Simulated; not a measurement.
```yaml
crystal:
  lattice:
    - [2.73057, -2.73057, 0.00000]
    - [2.73057, 2.73057, 0.00000]
    - [0.00000, 0.00000, 5.24597]
  atoms:
    - { symbol: In, position: [0.00000, 0.00000, 0.00000] }
    - { symbol: In, position: [0.50000, 0.50000, 0.50000] }
    - { symbol: P, position: [0.50000, 0.50000, 0.00000] }
    - { symbol: P, position: [0.00000, 0.00000, 0.50000] }
```

Space group I4/mmm; computed pressure about 8 GPa in this cell.

These are results of DFT PBE, scalar-relativistic, plane waves, PAW, not measurements.

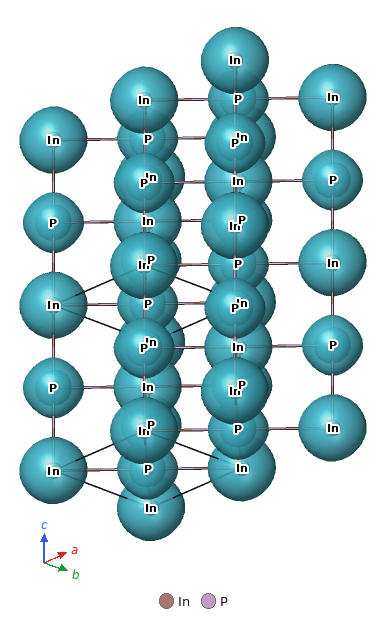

InP. Isosurface of the valence charge density (pseudo) at 0.6 e/Å³ (cyan), seen at an oblique angle. Sticks mark near contacts.

Core electrons are frozen (PAW), and the valence fields are smoothed inside the atomic spheres.

### What does this surface tell about the bonding?

At this value the density breaks into separate islands; it holds about 60 % of the electrons treated as valence (semicore included). It bridges none of the near contacts. It is pinched off along the shortest In–P (2.62 Å) and In–P (2.73 Å) contacts. On the grid the lowest density along these lines, outside the cores, is 0.37 e/Å³ (In–P, 2.62 Å) and 0.31 e/Å³ (In–P, 2.73 Å).

Run time: the PBE single point behind this (2 atoms in its input) took 14 s of wall time on one thread of Intel Xeon 6975P-C (Granite Rapids), with a peak memory of 0.6 GiB. Launch command: `dft run input.yaml --threads 1 --pin off --max-ram 2048MiB --backend cpu --events-out ev --progress --plain --runs-dir out`. The host was shared with other jobs. The program was a development build.
